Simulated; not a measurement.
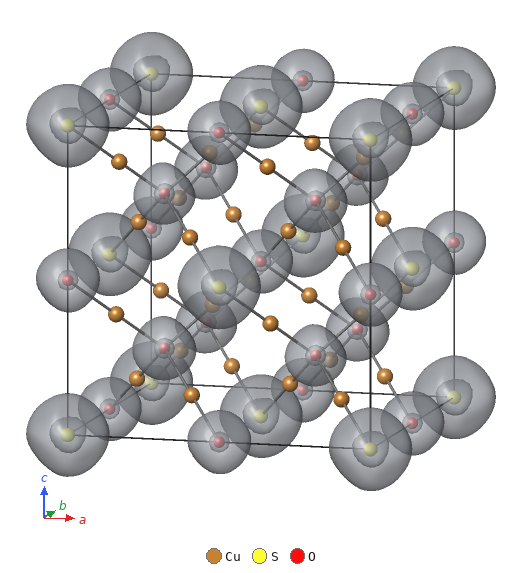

The picture shows: Cu$_{8}$SO$_{3}$. Isosurface of the ELF at 0.6 (grey), seen slightly off an axis. Only the valence region is drawn (cores and ρ < 0.01 e/Å³ removed). Sticks mark near contacts.

Space group F-43m; computed without spin polarisation; Hubbard U of 4 eV on Cu d only.

Method: DFT r2SCAN+U, scalar-relativistic, plane waves, PAW.

In a PAW calculation such maps are meaningful between the atoms, not at the nuclei.

Q: Describe the localisation domains.

A: The surface consists of twelve regions wrapped around O (the valence shell of each) and four regions wrapped around S (the valence shell of each), counted in one cell of 48 atoms. Any copies at cell faces, edges or corners count once.

Values along some short contacts:
Cu–O (1.80 Å): the ELF peaks at about 0.85 in the valence shell of O, 0.6 Å from its nucleus, and is about 0.25 at the midpoint; no localised pair shows between them. Cu–S (2.05 Å): the ELF peaks at about 0.90 in the valence shell of S, 0.7 Å from its nucleus, and is about 0.55 at the midpoint.

The r2SCAN+U cell relaxation behind this (12 atoms in its input) took 3.2 min of wall time on 2 threads of Arm Neoverse V2, with a peak memory of 1.1 GiB. The command was `dft run input.yaml --threads 2 --pin off --max-ram 5120MiB --backend cpu --events-out ev --progress --plain --runs-dir out`. The host was shared with other jobs. The program was a development build.
